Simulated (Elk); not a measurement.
**MgO: 7 runs along one coordinate**

System: MgO (2 atoms in the cell).
Method: Kohn-Sham DFT of a periodic cell, LDA, APW+lo converged, no spin polarisation (Elk 11.2.3 (patched build)).

The 7 runs differ only in the geometry, by an even scaling of the cell at fixed fractional positions. The structure derives from a Materials Project entry.

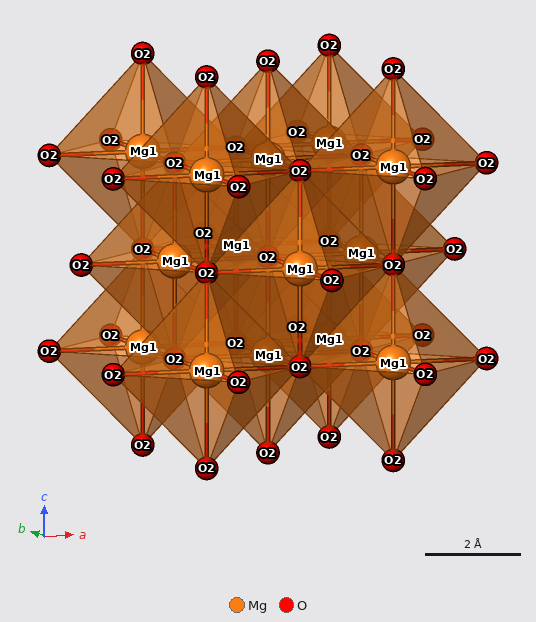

Figure 1. The structure of run 4 (polyhedral view of the cell 4 times as large as that of the calculation, set on its symmetry axes, seen slightly off an axis; polyhedra are completed across the faces of the cell; atoms are numbered from 1 in the order of the input). An atom can appear more than once, as a periodic image.

### Input of run 4
```
tasks
  0

xctype
  3

rgkmax
  10.0

gmaxvr
  20.0

lmaxapw
  10

lmaxo
  8

nrmtscf
  1.5

nxlo
  2

lorbcnd
  .true.

nempty
  8

epspot
  1e-06

epsengy
  1e-05

maxscl
  120

stype
  3

swidth
  0.001837466

tforce
  .true.

sppath
  './'

avec
  0.00000000000 3.96275831516 3.96275831516
  3.96275831516 0.00000000000 3.96275831516
  3.96275831516 3.96275831516 0.00000000000

atoms
  2
  'Mg.in'
  1
  0.0000000000 0.0000000000 0.0000000000   0.000 0.000 0.000
  'O.in'
  1
  0.5000000000 0.5000000000 0.5000000000   0.000 0.000 0.000

ngridk
  11 11 11
```

Command:
```bash
OMP_NUM_THREADS=2 elk
```

Lattice vectors (Å) and fractional positions of run 4:
```
   0.000000    2.097001    2.097001
   2.097001    0.000000    2.097001
   2.097001    2.097001    0.000000
Mg  0.000000  0.000000  0.000000
O   0.500000  0.500000  0.500000
```

Run 5 differs from it as follows:
```diff
-  0.00000000000 3.96275831516 3.96275831516
-  3.96275831516 0.00000000000 3.96275831516
-  3.96275831516 3.96275831516 0.00000000000
+  0.00000000000 3.98900251259 3.98900251259
+  3.98900251259 0.00000000000 3.98900251259
+  3.98900251259 3.98900251259 0.00000000000
```

### Results, with one run withheld

```tsv
run	volume per atom (Å³)	free energy per atom, from the lowest run given (meV)	gap on the mesh (eV)
1	8.668	7.20	5.42
2	8.853	1.39	5.20
3	9.037	0.00	4.99
4	9.221	2.61	4.78
5	9.406	?	?
6	9.590	18.25	4.41
7	9.775	30.61	4.23
```

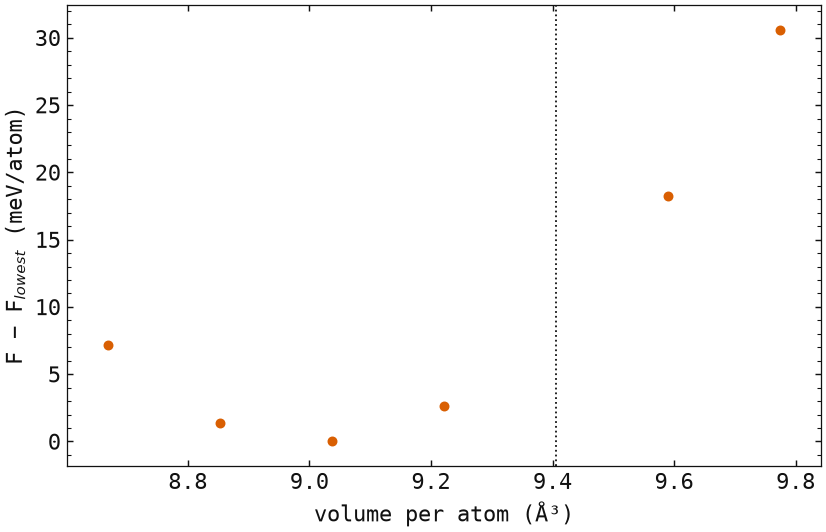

Figure 2. Free energy per atom of the runs given; the dotted line marks run 5.

What should run 5 give?

A cubic polynomial in V^(−2/3) (the Birch–Murnaghan form), fitted to the 6 runs given, misses them by at most 0.01 meV per atom. With x = V^(−2/3) − 0.22814 Å⁻², it reads F = 1.6508 − 1176.7 x + 2.0326e+05 x² + 87502 x³ (meV per atom). At run 5 it gives 8.83 meV per atom, and the run itself gives 8.82. The fit has its minimum at 9.005 Å³ per atom, where V d²F/dV² gives 172 GPa: the bulk modulus at this level, since symmetry fixes the shape and the positions. The gap on the mesh goes, without turning, from 5.42 eV in run 1 to 4.23 eV in run 7; run 5 has 4.59 eV. These are gaps of this functional on this mesh, which can miss the band edges; they aren't the measured gap.

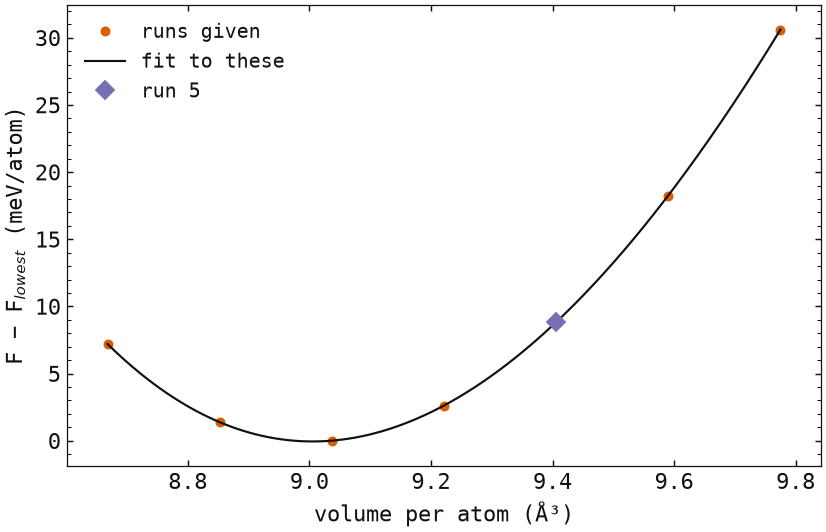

Figure 3. The fit and the withheld run.

### End of the output (run 5)
```
[...]



Charges :
 core                        :    4.000000000
 valence                     :    16.00000000
 interstitial                :    2.162035062
 muffin-tins (core leakage)
  species : 1 (Mg)
   atom 1                    :    10.44737268     ( -0.3336594694E-06)
  species : 2 (O)
   atom 1                    :    7.390592259     ( -0.8799948761E-06)
 total in muffin-tins        :    17.83796494
 total calculated charge     :    19.99994660
 total charge                :    20.00000000
 error                       :   0.5339612981E-04

┌──────────────────────────────┐
│ Self-consistent loop stopped │
└──────────────────────────────┘

Wrote STATE.OUT

Forces :
 species :    1 (Mg)
  atom :    1
   Hellmann-Feynman          :     0.00000000   -0.00000000    0.00000000
   IBS                       :    -0.00000000    0.00000000   -0.00000000
   total force               :     0.00000000    0.00000000   -0.00000000
   total magnitude           :     0.00000000
 species :    2 (O)
  atom :    1
   Hellmann-Feynman          :    -0.00000000    0.00000000   -0.00000000
   IBS                       :     0.00000000   -0.00000000    0.00000000
   total force               :    -0.00000000   -0.00000000    0.00000000
   total magnitude           :     0.00000000
```

Timing: 7 timed runs behind this (LDA equation of state; inputs of 2 atoms) took 63 to 74 s of wall time each (median 69 s), on 2 threads of Arm Neoverse N1. The hosts were shared with other jobs.
